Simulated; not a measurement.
Scan of the plane-wave cutoff (density cutoff scaled with it).
- system: ScAl (Pm-3m, 2 atoms in the cell)
- method: unnamed code, DFT PBEsol, scalar-relativistic, plane waves, PAW; 12×12×12 k-mesh, Gaussian smearing of 0.1 eV
ΔE is the free energy less its value at the largest setting, 850 eV.
Dashed lines or grey bands mark the tolerance: 1 meV/atom and 0.1 GPa.
The pressure holds the program's Pulay correction for the finite basis; without it, low cutoffs would be much further off.
Values: 150 eV, 200 eV, 250 eV, 300 eV, 350 eV, 380 eV, 420 eV, 460 eV, 520 eV, 600 eV, 700 eV and 850 eV.

Q: How do the results converge (to 1 meV/atom and 0.1 GPa)?

A: The free energy is within 1 meV/atom of the largest setting's value from 420 eV on. It is off by 7200 meV/atom at 150 eV, 30 meV/atom at 300 eV and 1.8 meV/atom at 380 eV (always above it). The pressure is within 0.1 GPa of the largest setting's value from 300 eV on. It is −1.00 GPa at 150 eV, −0.37 GPa at 200 eV, −0.75 GPa at 250 eV and −1.80 GPa at 850 eV. The smaller bases give higher energies, which fall towards the limit as the basis grows.

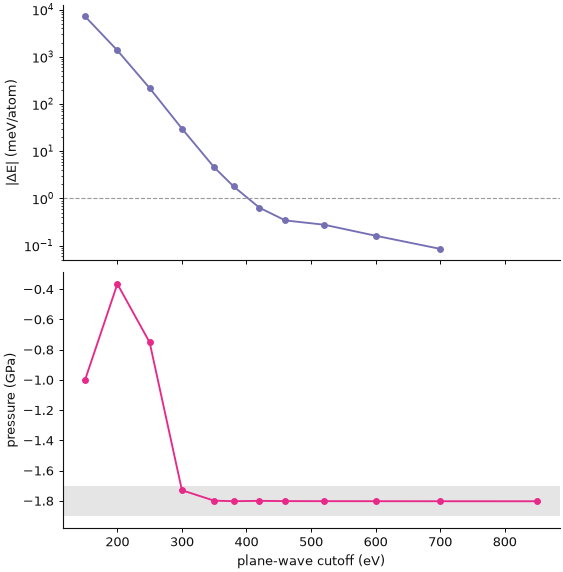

Time and hardware: 12 timed runs behind this (PBEsol single point; inputs of 2 atoms) took 1.6 to 11 s of wall time each (median 3.4 s), on one thread of Intel Xeon Platinum 8259CL (Skylake/Cascade Lake) or Intel Xeon at 2.7 GHz. The hosts were shared with other jobs. The program was a development build.
